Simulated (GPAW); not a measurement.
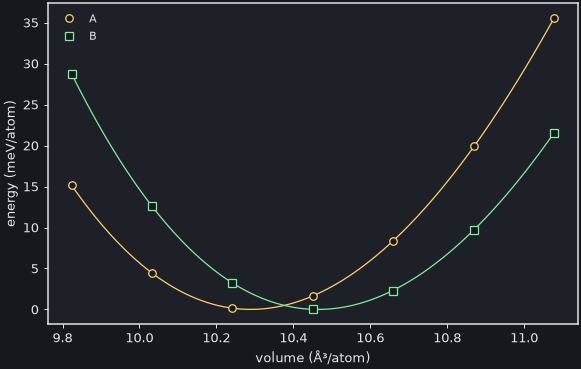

The figure compares two calculations of the energy against volume, each curve from its own zero. The first is for AlN, space group P6_3mc (No. 186).

The cell holds 4 atoms.

How it was computed, with GPAW 26.7.0: PAW DFT in plane waves, on a grid or in atomic orbitals, no spin polarisation; energies at scaled volumes of the given cell, shape and fractions fixed, counted from the fit's minimum, third-order Birch-Murnaghan fit. Level: LDA.

- k mesh: 8×8×5
- occupations: Fermi–Dirac
- smearing width: 0.05 eV
- potentials: GPAW PAW data sets (gpaw data 1.2.1)
- wave cutoff: 800 eV
- program settings: basis pw

In the second, the level changes from LDA to r2SCAN.

Which of A and B is the second calculation, and what did the change do?

Answer. B. The equilibrium volume rises from 10.29 to 10.46 Å³/atom (+1.7 %) and the bulk modulus hardly changes (213 and 211 GPa).

For LDA, limits of the calculation: the atomic fractions, and in a volume scan the shape, are frozen while scaling, which makes layered, chain and framework solids too stiff.

For r2SCAN, limits of the calculation: the fit and the printed pressures may not fully agree, or the minimum may lie near the end of the range; the atomic fractions, and in a volume scan the shape, are frozen while scaling, which makes layered, chain and framework solids too stiff.

V0 and the bulk modulus come from third-order Birch–Murnaghan fits.

Wall time of the runs with 4 atoms in the input: r2SCAN equation of state, 2.2 min on 4 MPI ranks of Arm Neoverse V2; LDA equation of state, 3.5 min on one thread of Arm Neoverse V1. Each time covers all that its run computed. The hosts were shared with other jobs, which can slow a run.
